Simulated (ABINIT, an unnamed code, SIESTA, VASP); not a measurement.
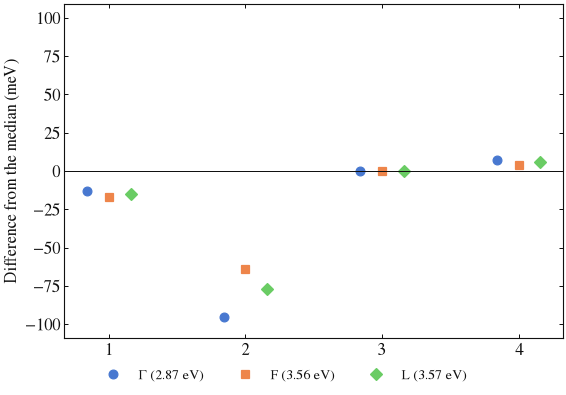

Direct gap at each named k point, for TiO₂, space group R-3m (No. 166), 3 atoms in the primitive cell; a = 2.995 Å, c = 20.945 Å (hexagonal axes). Four programs ran PBE (no spin polarisation, no spin-orbit coupling) on the same cell and 10×10×10 k mesh. The plot shows each result less the median of the plane-wave and all-electron runs, which the legend gives. In reduced coordinates of the cell that was run, F is (0.5, 0.5, 0) and L is (0.5, 0, 0). The smallest gap over all k points computed is less than these values: 2.69 eV in unnamed-code LAPW, from the valence top at (0, 0.1, −0.2) in reduced coordinates to the conduction bottom at Γ.

Q: The programs are ABINIT, unnamed-code LAPW, SIESTA and VASP. Which number lies farthest out, and which program is it likely to be?

A: Number 2, off by −95 meV at Γ; it is SIESTA (local basis). The numbers: 1 VASP; 2 SIESTA; 3 ABINIT; 4 unnamed-code LAPW.

The plane-wave and all-electron programs (unnamed-code LAPW, ABINIT and VASP) agree within 22 meV at these points. SIESTA departs by up to −95 meV (at Γ).

| program | kind | valence electrons | Γ (eV) | F (eV) | L (eV) |
| --- | --- | --- | --- | --- | --- |
| VASP | plane waves | 24 | 2.853 | 3.547 | 3.556 |
| SIESTA | local basis | 24 | 2.771 | 3.500 | 3.494 |
| ABINIT | plane waves | 24 | 2.866 | 3.564 | 3.571 |
| unnamed-code LAPW | all-electron | – | 2.873 | 3.568 | 3.577 |

Settings. VASP PAW PBE potentials, release 64 (Ti_sv, O), 520 eV cutoff, Fermi-Dirac smearing of 0.05 eV (VASP 6.6.1). PseudoDojo 0.4 standard (PBE files), Fermi-Dirac smearing of 0.05 eV (SIESTA 5.4.2). JTH PAW PBE v2.0, 626 eV cutoff, Fermi-Dirac smearing of 0.05 eV (ABINIT 10.8.3 (patched build)). all-electron LAPW, Fermi-Dirac smearing of 0.05 eV (unnamed code).

LDA, GGA and most meta-GGA functionals understate gaps. The usual form of TiO2 is rutile or anatase. SIESTA: the basis of atomic orbitals isn't converged, which shifts gaps and empty levels.

Time and hardware:

- unnamed code: 67 s of wall time on 2 threads of an AMD EPYC 7R43 (Zen 3), started by `dft run input.yaml --threads 2 --pin off --max-ram 6144MiB --backend cpu --events-out ev --progress --plain --runs-dir out`.
- ABINIT: on 1 thread of an Arm Neoverse V1, started by `abinit run.abi > log 2>&1`.
- SIESTA: on 1 thread of an Intel Xeon 6975P-C (Granite Rapids), started by `siesta TiO2.fdf > TiO2.out 2>&1`.
- VASP: on 1 core of an AMD EPYC 9R45 (Zen 5), started by `mpirun -np 1 vasp_std > vasp.out`.

Each time is that of a single run on a shared host, so it is rough. A time includes anything else that the run computed. The unnamed code was a development build.
